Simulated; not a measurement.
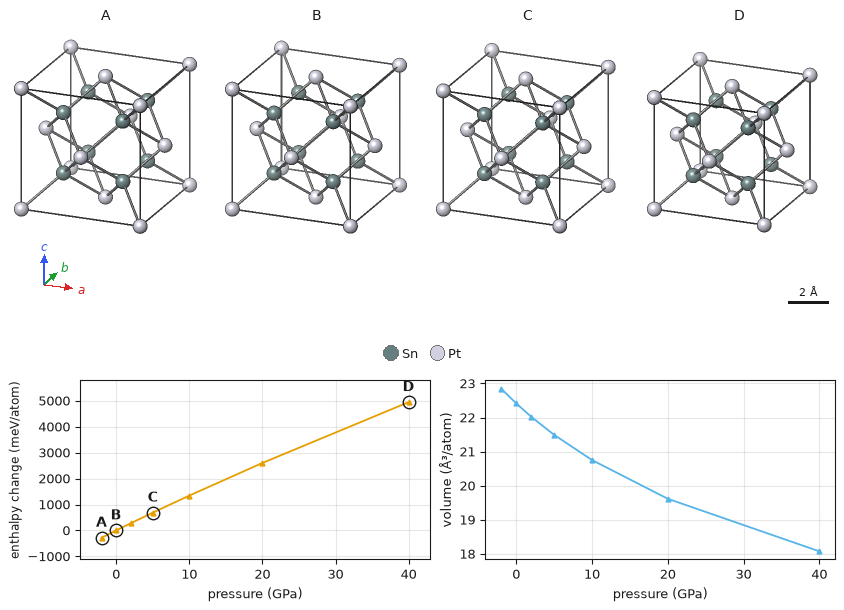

Members of a series of calculations on a crystal of Sn₂Pt (set up in Fm-3m), marked on the first curve. The picture is a ball-and-stick view of the conventional cell (4 times the calculation's cell), seen from a free direction. Lengths and directions refer to the drawn axes.

Level of theory: DFT PBEsol, scalar-relativistic, plane waves, PAW. Set-up: plane-wave cutoff 420 eV; k-point mesh 12 × 12 × 12; occupations gaussian; smearing width 0.1 eV; no spin polarisation.

Question: Describe the series.

Answer: The structure is relaxed at several pressures. A (pressure −2.0 GPa): enthalpy change −282 meV/atom, volume 22.85 Å³ per atom. B (pressure 0.0 GPa): enthalpy change 0.0 meV/atom, volume 22.42 Å³ per atom. C (pressure 5.0 GPa): enthalpy change 685 meV/atom, volume 21.49 Å³ per atom. D (pressure 40.0 GPa): enthalpy change 4946 meV/atom, volume 18.07 Å³ per atom. The rest compares A with D. Cell: a = b = c 6.497 → 6.008 Å (−7.5 %). Volume −20.9 %. Among the bonded contacts that change: Pt–Sn 2.813 → 2.602 Å.

Time and hardware: 7 of the runs behind this (inputs of 3 atoms) took 19 to 36 s of wall time each (median 31 s), on one thread of Arm Neoverse V1 (where recorded). Among them: PBEsol cell relaxation, 36 s. Some hosts were shared, and the program was a development build.
